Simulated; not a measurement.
A series of calculations on Rb$_{2}$S

## 1. A change

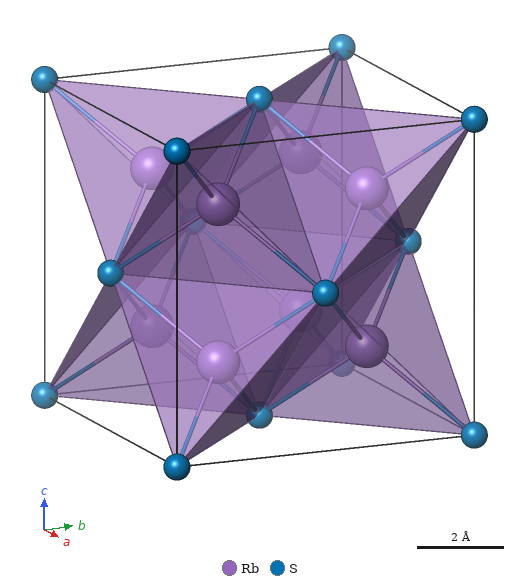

This is a symmetric starting cell of Rb2S. The picture is a polyhedral view of the conventional cell (4 times the calculation's cell), seen slightly off an axis. Lengths and directions refer to the drawn axes.

Method: DFT PBEsol, scalar-relativistic, plane waves, PAW. Settings: plane-wave cutoff 420 eV; k-point mesh 6 × 6 × 6; occupations gaussian; smearing width 0.02 eV; no spin polarisation.

Change: A single atom, S, is moved by 0.09 Å along +c. No relaxation follows. The starting cell wasn't computed here and needn't be at equilibrium, so the pressure needn't be due to the change alone.

### What does the calculation give for the changed structure?

The pressure is 0.2 GPa (not all of it need come from the change, since the unchanged cell can be under pressure at this level too). The largest force is 0.2 eV/Å, on the S atom, along −c. The forces mostly point back along the displacements (cosine −0.82). Some distances before and after: Rb–S 3.313 → 3.261 to 3.365 Å. The space group (tolerance 0.01 Å) goes from Fm-3m (No. 225) to I4mm (No. 107).

The changed structure in the same view:

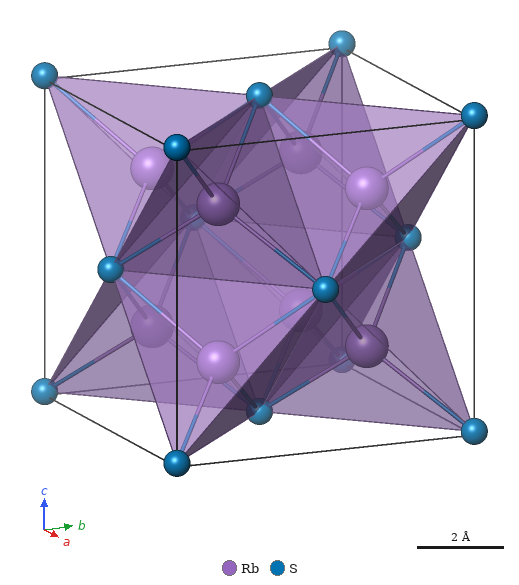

## 2. A change

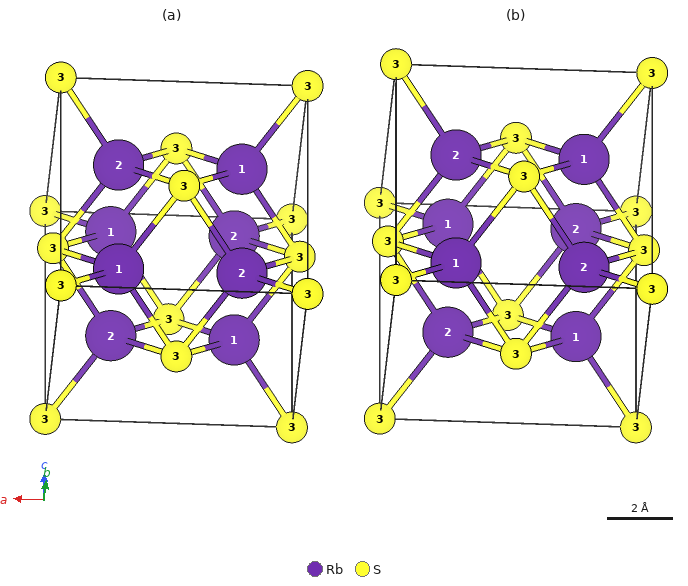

Left: a symmetric starting cell of Rb$_{2}$S. Right: the same structure after one change, at the same scale. Style: ball-and-stick. Shown: the conventional cell (4 times the calculation's cell), from a free direction. Lengths and directions refer to the drawn axes.

All numbers below come from DFT r2SCAN, scalar-relativistic, plane waves, PAW. (plane-wave cutoff 500 eV; k-point mesh 6 × 6 × 6; occupations gaussian; smearing width 0.02 eV; no spin polarisation)

Which change leads from the left to the right?

Answer. All lengths are scaled by +3.8 % (volume +11.9 %), the atoms keeping their fractional coordinates. No relaxation follows. The starting cell wasn't computed here and needn't be at equilibrium, so the pressure needn't be due to the change alone.

And its effect?

Answer. Near-neighbour distances before and after: Rb–S 3.313 → 3.439 Å. The space group stays Fm-3m (No. 225). The pressure is −1.0 GPa (not all of it need come from the change, since the unchanged cell can be under pressure at this level too). All forces vanish by symmetry.

## 3. Distortion

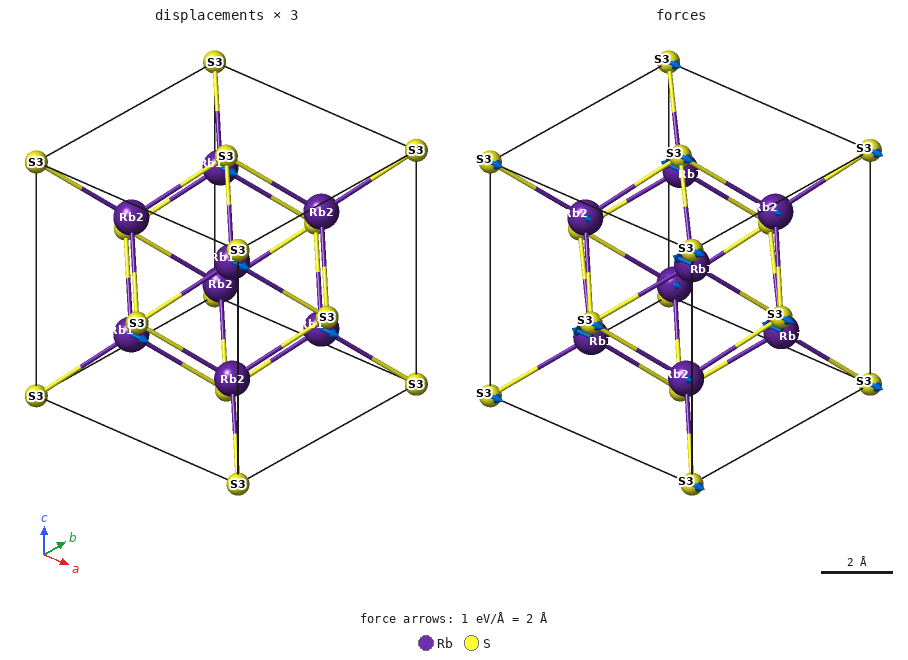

Left: a symmetric starting cell of Rb₂S, with blue arrows for the displacements applied to it. Right: the displaced structure with the computed forces. The picture is a ball-and-stick view of the conventional cell (4 times the calculation's cell), seen from a free direction. Lengths and directions refer to the drawn axes.

Level of theory: DFT PBEsol, scalar-relativistic, plane waves, PAW. Settings: plane-wave cutoff 420 eV; k-point mesh 6 × 6 × 6; occupations gaussian; smearing width 0.02 eV; no spin polarisation.

Question: Where do the forces point?

Answer: A single atom, Rb1, is moved by 0.23 Å along +a. No relaxation follows. The starting cell wasn't computed here and needn't be at equilibrium, so the pressure needn't be due to the change alone. Among the bonded contacts that change: Rb–S 3.313 → 3.188 to 3.447 Å. The space group (tolerance 0.01 Å) goes from Fm-3m (No. 225) to Imm2 (No. 44). The pressure is 0.3 GPa (not all of it need come from the change, since the unchanged cell can be under pressure at this level too). The principal stresses (compression positive) are 0.8 GPa along [0 1 −1], 0.3 GPa along a, −0.2 GPa along [0 1 1]. The largest force is 0.37 eV/Å, on Rb1, along −a. The forces mostly point back along the displacements (cosine −0.80).

## 4. Distortion

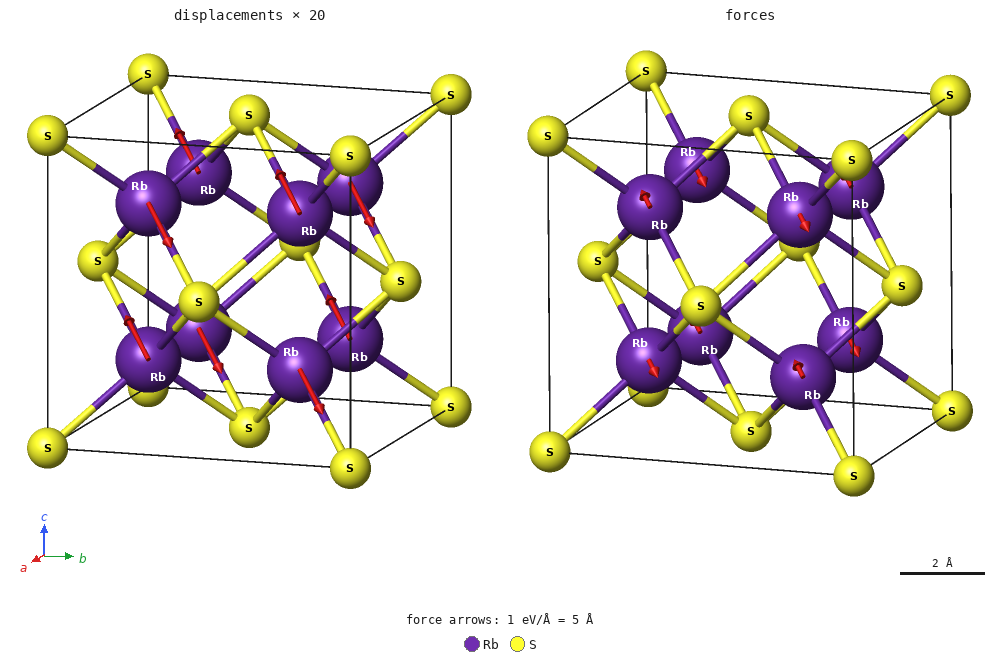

Left: a symmetric starting cell of Rb₂S, with red arrows for the displacements applied to it (without the part that the change of the cell carries along). Right: the displaced structure with the computed forces. Besides, the cell is strained by +2.7 % along [1 1 −1] and −0.3 % across it (volume +2.2 %). A ball-and-stick model of the conventional cell (4 times the calculation's cell), seen slightly off an axis. Lengths and directions refer to the drawn axes.

Theory: DFT PBEsol, scalar-relativistic, plane waves, PAW. Settings: plane-wave cutoff 420 eV; k-point mesh 6 × 6 × 6; occupations gaussian; smearing width 0.02 eV; no spin polarisation.

### Describe the distortion and the response.

The Rb atoms are displaced by 0.08 Å relative to the cell. No relaxation follows. The starting cell wasn't computed here and needn't be at equilibrium, so the pressure needn't be due to the change alone. The pressure is −0.2 GPa (not all of it need come from the change, since the unchanged cell can be under pressure at this level too). The largest forces, 0.12 eV/Å, act on 2 Rb atoms of the calculation's cell. The forces point straight back along the displacements (cosine −1.00). Near-neighbour distances before and after: Rb–S 3.313 → 3.328 to 3.342 Å. The space group (tolerance 0.01 Å) goes from Fm-3m (No. 225) to R-3m (No. 166).

Wall-clock times with 3 atoms in the input: PBEsol single point (3 runs), 6.1 to 13 s each; r2SCAN single point, 12 s. They ran on one thread (processor not recorded). The times give a sense of scale, and aren't a controlled comparison. The program was a development build.
